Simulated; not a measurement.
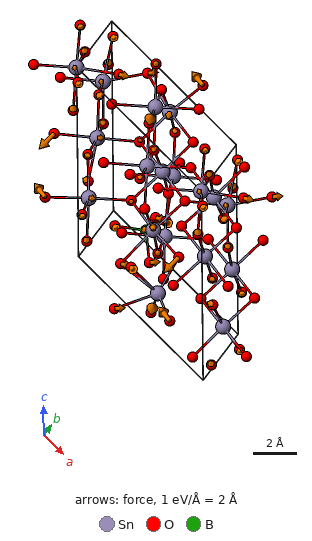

Starting geometry of a defect cell of composition Sn₁₆BO₃₂ (cell charge +2) with the computed forces as orange arrows. A ball-and-stick model of the cell of the calculation, seen slightly off an axis.

Case: B interstitial, charge +2, atoms relaxed at the host's cell.

Theory: DFT PBE, scalar-relativistic, plane waves, PAW. Settings: plane-wave cutoff 420 eV; k-point mesh 2 × 2 × 2; occupations gaussian; smearing width 0.01 eV; mesh shifted by (0.5, 0.5, 0.5); collinear spin; atoms relaxed in a fixed cell; force threshold 0.025 eV/Å; at most 45 steps.

Q: What follows when this structure is relaxed?

A: It isn't relaxed: the largest force vector, on O atoms, is 0.54 eV/Å. The final displacements follow the starting forces only in part (cosine between the two patterns 0.60). Over 6 accepted moves (7 points after the start) the energy falls by 44.9 meV per cell of the calculation. The largest force component goes from 0.42 to 0.0086 eV/Å. 1 step only repeated the SCF at the same geometry. The largest move is that of a Sn atom, 0.056 Å along [−3 −2 −1]. By element the largest moves are Sn 0.056 Å, O 0.040 Å, B 0.014 Å. The cell doesn't change. Among the contacts that change: O–Sn 2.593 → 2.527 Å, O–Sn 2.314 → 2.259 Å, O–Sn 2.006 → 1.984 Å, O–Sn 2.219 → 2.237 Å. Among the angles between lasting bonds that change: O–B–O 125.2° → 127.5°, O–Sn–O 139.6° → 141.7°, Sn–O–Sn 136.6° → 134.6°. The program noted that the starting moments weren't kept.

Limits of the set-up: the cell is charged, on a uniform background, and energies carry no finite-size correction.

Time and hardware: the PBE relaxation behind this (49 atoms in its input) took 3.5 min of wall time on 4 threads (processor not recorded). Command: `dft run input.yaml --threads 4 --pin off --max-ram 6144MiB --backend cpu --events-out ev --progress --plain --runs-dir out`. The program was a development build.
